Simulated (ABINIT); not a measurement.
**TiPbO$_{3}$: positron calculation (part 1 of 2)**

- system: TiPbO$_{3}$ (Pm-3m, 5 atoms in the cell)
- method: Kohn-Sham DFT of a periodic cell, PBEsol, JTH PAW PBE v2.0, no spin polarisation (ABINIT 10.8.3)

The structure derives from a Materials Project entry.

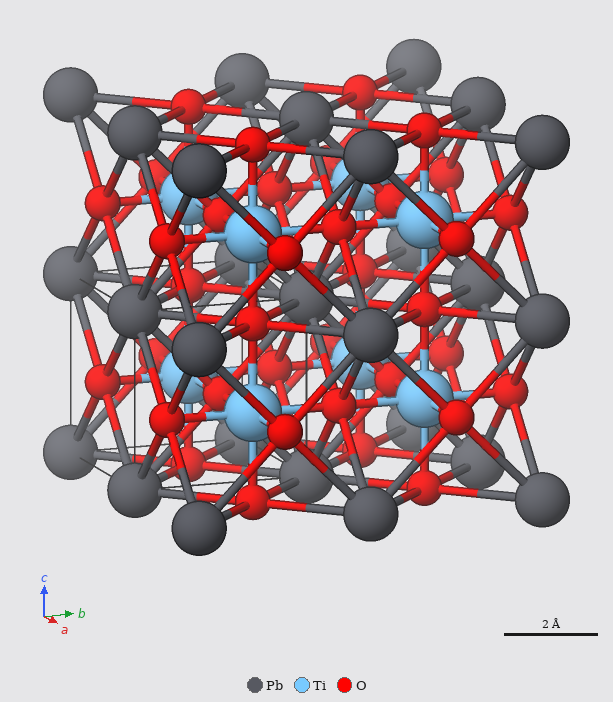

**Figure 1.** The structure (ball-and-stick view of the cell of the calculation, repeated 2 × 2 × 2, seen slightly off an axis).

**The input**
```
# Datasets
ndtset 2

# Pseudopotentials
pp_dirpath "./"
pseudos "Pb.GGA_PBE-JTH.xml, Ti.GGA_PBE-JTH.xml, O.GGA_PBE-JTH.xml"

# Structure
acell 3*1.0
rprim
     7.5004155852     0.0000000000     0.0000000000
     0.0000000000     7.5004155852     0.0000000000
     0.0000000000     0.0000000000     7.5004155852
ntypat 3
znucl 82 22 8
natom 5
typat 1 2 3 3 3
xred
            0.0            0.0            0.0
            1/2            1/2            1/2
            0.0            1/2            1/2
            1/2            1/2            0.0
            1/2            0.0            1/2

# Plane-wave basis
ecut 517.016339 eV
pawecutdg 38.0

# Exchange and correlation
ixc -116133

# SCF cycle
nstep 80

# Output
iomode 3
prteig 0
prtebands 0
prtwf 0

# Dataset 1: electrons
kptopt1 1
ngkpt1 5 5 5
nshiftk1 1
shiftk1 0.0 0.0 0.0
nband1 27
occopt1 3
tsmear1 0.05 eV
tolvrs1 1.0e-10
prtden1 1

# Dataset 2: positron in the electrons' density
positron2 1
ixcpositron2 11
getden2 1
kptopt2 0
nkpt2 1
kpt2 0.0 0.0 0.0
nband2 1
occopt2 2
occ2 1.0
posocc2 1.0
toldfe2 1.0e-7
nline2 10
nnsclo2 2
optforces2 0
optstress2 0
prtden2 0
```

Machine: 1 thread of Arm Neoverse V1, 24 GiB of memory available, shared host.

Command:
```bash
abinit run.abi > log 2>&1
```

**Output**
```
.Version 10.8.3 of ABINIT
 DATASET    1 : space group Pm -3 m (#221); Bravais cP (primitive cubic)
================================================================================
 Values of the parameters that define the memory need for DATASET  1.
     intxc =       0    ionmov =       0      iscf =      17    lmnmax =      18
     lnmax =       6     mgfft =      30  mpssoang =       3    mqgrid =    3001
     natom =       5  nloc_mem =       2    nspden =       1   nspinor =       1
    nsppol =       1      nsym =      48    n1xccc =       1    ntypat =       3
    occopt =       3   xclevel =       2
       mpw =        1683          nfft =       27000          nkpt =          10
 PAW method is used; the additional fine FFT grid is defined by:
   mgfftf=        45    nfftf =     91125
================================================================================
================================================================================

 DATASET    2 : space group Pm -3 m (#221); Bravais cP (primitive cubic)
================================================================================
 Values of the parameters that define the memory need for DATASET  2.
     intxc =       0    ionmov =       0      iscf =      17    lmnmax =      18
     lnmax =       6     mgfft =      30  mpssoang =       3    mqgrid =    3001
     natom =       5  nloc_mem =       2    nspden =       1   nspinor =       1
    nsppol =       1      nsym =      48    n1xccc =       1    ntypat =       3
    occopt =       2   xclevel =       2
       mpw =         872          nfft =       27000          nkpt =           1
 PAW method is used; the additional fine FFT grid is defined by:
   mgfftf=        45    nfftf =     91125
================================================================================
================================================================================

--------------------------------------------------------------------------------
------------- Echo of variables that govern the present computation ------------
--------------------------------------------------------------------------------
 -outvars: echo values of preprocessed input variables --------
            acell      1.0000000000E+00  1.0000000000E+00  1.0000000000E+00 Bohr
              amu      2.07200000E+02  4.78800000E+01  1.59994000E+01
             ecut      1.90000000E+01 Hartree
           getden1          0
           getden2          1
              ixc     -116133
      ixcpositron1          1
      ixcpositron2         11
           jdtset        1    2
           kptopt1          1
           kptopt2          0
         kptrlatt        5    0    0      0    5    0      0    0    5
          kptrlen1     3.75020779E+01
          kptrlen2     3.00000000E+01
            natom           5
            nband1         27
            nband2          1
           ndtset           2
            ngfft          30      30      30
          ngfftdg          45      45      45
             nkpt1         10
             nkpt2          1
            nline1          4
            nline2         10
           nnsclo1          0
           nnsclo2          2
            nstep          80
             nsym          48
           ntypat           3
           occopt1          3
           occopt2          2
        optforces1          2
        optforces2          0
        optstress1          1
        optstress2          0
        pawecutdg      3.80000000E+01 Hartree
         positron1          0
         positron2          1
           prtden1          1
           prtden2          0
        prtebands           0
           prteig           0
            prtwf           0
            rprim      7.5004155852E+00  0.0000000000E+00  0.0000000000E+00
                       0.0000000000E+00  7.5004155852E+00  0.0000000000E+00
                       0.0000000000E+00  0.0000000000E+00  7.5004155852E+00
           shiftk1     0.00000000E+00  0.00000000E+00  0.00000000E+00
           shiftk2     5.00000000E-01  5.00000000E-01  5.00000000E-01
          spgroup         221
           toldfe1     0.00000000E+00 Hartree
           toldfe2     1.00000000E-07 Hartree
           tolvrs1     1.00000000E-10
           tolvrs2     0.00000000E+00
           tsmear1     1.83746611E-03 Hartree
           tsmear2     1.00000000E-02 Hartree
            typat      1  2  3  3  3
           useylm           1
           xangst      0.0000000000E+00  0.0000000000E+00  0.0000000000E+00
                       1.9845244986E+00  1.9845244986E+00  1.9845244986E+00
                       0.0000000000E+00  1.9845244986E+00  1.9845244986E+00
                       1.9845244986E+00  1.9845244986E+00  0.0000000000E+00
                       1.9845244986E+00  0.0000000000E+00  1.9845244986E+00
            xcart      0.0000000000E+00  0.0000000000E+00  0.0000000000E+00
                       3.7502077926E+00  3.7502077926E+00  3.7502077926E+00
                       0.0000000000E+00  3.7502077926E+00  3.7502077926E+00
                       3.7502077926E+00  3.7502077926E+00  0.0000000000E+00
                       3.7502077926E+00  0.0000000000E+00  3.7502077926E+00
             xred      0.0000000000E+00  0.0000000000E+00  0.0000000000E+00
                       5.0000000000E-01  5.0000000000E-01  5.0000000000E-01
                       0.0000000000E+00  5.0000000000E-01  5.0000000000E-01
                       5.0000000000E-01  5.0000000000E-01  0.0000000000E+00
                       5.0000000000E-01  0.0000000000E+00  5.0000000000E-01
            znucl       82.00000   22.00000    8.00000

================================================================================

 chkinp: Checking input parameters for consistency, jdtset=   1.

 chkinp: Checking input parameters for consistency, jdtset=   2.

================================================================================
== DATASET  1 ==================================================================

--- !DatasetInfo
iteration_state: {dtset: 1, }
dimensions: {natom: 5, nkpt: 10, mband: 27, nsppol: 1, nspinor: 1, nspden: 1, mpw: 1683, }
cutoff_energies: {ecut:  19.0, pawecutdg:  38.0, }
electrons: {nelect:   4.40000000E+01, charge:   0.00000000E+00, occopt:   3.00000000E+00, tsmear:   1.83746611E-03, }
meta: {optdriver: 0, ionmov: 0, optcell: 0, iscf: 17, paral_kgb: 0, }
...

 Real(R)+Recip(G) space primitive vectors, cartesian coordinates (Bohr,Bohr^-1):
 R(1)=  7.5004156  0.0000000  0.0000000  G(1)=  0.1333259  0.0000000  0.0000000
 R(2)=  0.0000000  7.5004156  0.0000000  G(2)=  0.0000000  0.1333259  0.0000000
 R(3)=  0.0000000  0.0000000  7.5004156  G(3)=  0.0000000  0.0000000  0.1333259
 Unit cell volume ucvol=  4.2194513E+02 bohr^3
 Angles (23,13,12)=  9.00000000E+01  9.00000000E+01  9.00000000E+01 degrees

 Coarse grid specifications (used for wave-functions):

 getcut: wavevector=  0.0000  0.0000  0.0000  ngfft=  30  30  30
         ecut(hartree)=     19.000   => boxcut(ratio)=   2.03842

 Fine grid specifications (used for densities):

 getcut: wavevector=  0.0000  0.0000  0.0000  ngfft=  45  45  45
         ecut(hartree)=     38.000   => boxcut(ratio)=   2.11403

--- Pseudopotential description ------------------------------------------------
- pspini: atom type   1  psp file is ./Pb.GGA_PBE-JTH.xml
 Pseudopotential format is: paw10
 basis_size (lnmax)=  6 (lmn_size= 18), orbitals=   0   0   1   1   2   2
 Spheres core radius: rc_sph= 2.40264019
 Shapefunction is BESSEL type: shapef(r,l)=aa(1,l)*jl(q(1,l)*r)+aa(2,l)*jl(q(2,l)*r)
 Radius for shape functions =  2.00872932
 Compensation charge density is not taken into account in XC energy/potential

- pspini: atom type   2  psp file is ./Ti.GGA_PBE-JTH.xml
 Pseudopotential format is: paw10
 basis_size (lnmax)=  6 (lmn_size= 18), orbitals=   0   0   1   1   2   2
 Spheres core radius: rc_sph= 2.30802695
 Shapefunction is BESSEL type: shapef(r,l)=aa(1,l)*jl(q(1,l)*r)+aa(2,l)*jl(q(2,l)*r)
 Radius for shape functions =  2.01037111
 Compensation charge density is not taken into account in XC energy/potential

- pspini: atom type   3  psp file is ./O.GGA_PBE-JTH.xml
 Pseudopotential format is: paw10
 basis_size (lnmax)=  4 (lmn_size=  8), orbitals=   0   0   1   1
 Spheres core radius: rc_sph= 1.41465230
 Shapefunction is SIN type: shapef(r)=[sin(pi*r/rshp)/(pi*r/rshp)]**2
 Radius for shape functions =  1.20231231
 Compensation charge density is not taken into account in XC energy/potential

   2.76391342E+03                                ecore*ucvol(ha*bohr**3)
--------------------------------------------------------------------------------

================================================================================

--- !BeginCycle
iteration_state: {dtset: 1, }
solver: {iscf: 17, nstep: 80, nline: 4, wfoptalg: 10, }
tolerances: {tolvrs: 1.00E-10, }
...

     iter   Etot(hartree)      deltaE(h)  residm     nres2
 ETOT  1  -162.52394307926    -1.625E+02 7.275E+00 3.518E+01
 ETOT  2  -169.24623036459    -6.722E+00 1.274E-01 2.886E+02
 ETOT  3  -168.65315126607     5.931E-01 5.242E-02 1.264E+02
 ETOT  4  -168.57366110911     7.949E-02 2.605E-02 8.384E+01
 ETOT  5  -168.56314224532     1.052E-02 2.703E-02 8.159E+01
 ETOT  6  -168.35938862367     2.038E-01 3.328E-02 3.603E+01
 ETOT  7  -168.35337364459     6.015E-03 8.262E-03 1.844E+01
 ETOT  8  -168.32807389373     2.530E-02 1.572E-02 7.544E+00
 ETOT  9  -168.32562375424     2.450E-03 3.120E-03 5.258E+00
 ETOT 10  -168.31326564753     1.236E-02 7.682E-03 2.206E-01
 ETOT 11  -168.31445290129    -1.187E-03 2.448E-03 6.782E-02
 ETOT 12  -168.31455305829    -1.002E-04 1.028E-03 9.641E-03
 ETOT 13  -168.31455015184     2.906E-06 2.419E-04 4.963E-03
 ETOT 14  -168.31453999943     1.015E-05 8.202E-04 3.593E-04
 ETOT 15  -168.31454065662    -6.572E-07 5.474E-04 3.137E-05
 ETOT 16  -168.31454070668    -5.005E-08 4.455E-04 3.741E-06
 ETOT 17  -168.31454073756    -3.089E-08 4.678E-04 2.214E-06
 ETOT 18  -168.31454073652     1.038E-09 3.196E-04 1.260E-07
 ETOT 19  -168.31454073916    -2.636E-09 3.529E-04 1.182E-07
 ETOT 20  -168.31454073960    -4.385E-10 2.254E-04 4.099E-08
 ETOT 21  -168.31454073938     2.190E-10 2.475E-04 3.759E-09
 ETOT 22  -168.31454073936     2.115E-11 1.561E-04 1.708E-10
 ETOT 23  -168.31454073937    -1.452E-11 1.701E-04 2.231E-11

 At SCF step   23       nres2   =  2.23E-11 < tolvrs=  1.00E-10 =>converged.

 Cartesian components of stress tensor (hartree/bohr^3)
  sigma(1 1)=  2.50199907E-04  sigma(3 2)=  0.00000000E+00
  sigma(2 2)=  2.50199907E-04  sigma(3 1)=  0.00000000E+00
  sigma(3 3)=  2.50199907E-04  sigma(2 1)=  0.00000000E+00

--- !ResultsGS
iteration_state: {dtset: 1, }
comment   : Summary of ground state results
lattice_vectors:
- [  7.5004156,   0.0000000,   0.0000000, ]
- [  0.0000000,   7.5004156,   0.0000000, ]
- [  0.0000000,   0.0000000,   7.5004156, ]
lattice_lengths: [   7.50042,    7.50042,    7.50042, ]
lattice_angles: [ 90.000,  90.000,  90.000, ] # degrees, (23, 13, 12)
lattice_volume:   4.2194513E+02
convergence: {deltae: -1.452E-11, res2:  2.231E-11, residm:  1.701E-04, diffor: null, }
etotal    :  -1.68314541E+02
entropy   :   0.00000000E+00
fermie    :   2.45905354E-01
cartesian_stress_tensor: # hartree/bohr^3
- [  2.50199907E-04,   0.00000000E+00,   0.00000000E+00, ]
- [  0.00000000E+00,   2.50199907E-04,   0.00000000E+00, ]
- [  0.00000000E+00,   0.00000000E+00,   2.50199907E-04, ]
pressure_GPa:  -7.3611E+00
xred      :
- [  0.0000E+00,   0.0000E+00,   0.0000E+00, Pb]
- [  5.0000E-01,   5.0000E-01,   5.0000E-01, Ti]
- [  0.0000E+00,   5.0000E-01,   5.0000E-01,  O]
- [  5.0000E-01,   5.0000E-01,   0.0000E+00,  O]
- [  5.0000E-01,   0.0000E+00,   5.0000E-01,  O]
cartesian_forces: # hartree/bohr
- [ -0.00000000E+00,  -0.00000000E+00,  -0.00000000E+00, ]
- [ -0.00000000E+00,  -0.00000000E+00,  -0.00000000E+00, ]
- [ -0.00000000E+00,  -0.00000000E+00,  -0.00000000E+00, ]
- [ -0.00000000E+00,  -0.00000000E+00,  -0.00000000E+00, ]
- [ -0.00000000E+00,  -0.00000000E+00,  -0.00000000E+00, ]
force_length_stats: {min:   0.00000000E+00, max:   0.00000000E+00, mean:   0.00000000E+00, }
...

 Integrated electronic density in atomic spheres:
 ------------------------------------------------
 Atom  Sphere_radius  Integrated_density
    1        2.40264         11.25659978
    2        2.30803         10.31554104
    3        1.41465          4.51220056
    4        1.41465          4.51220056
    5        1.41465          4.51220056

================================================================================

 ----iterations are completed or convergence reached----
```
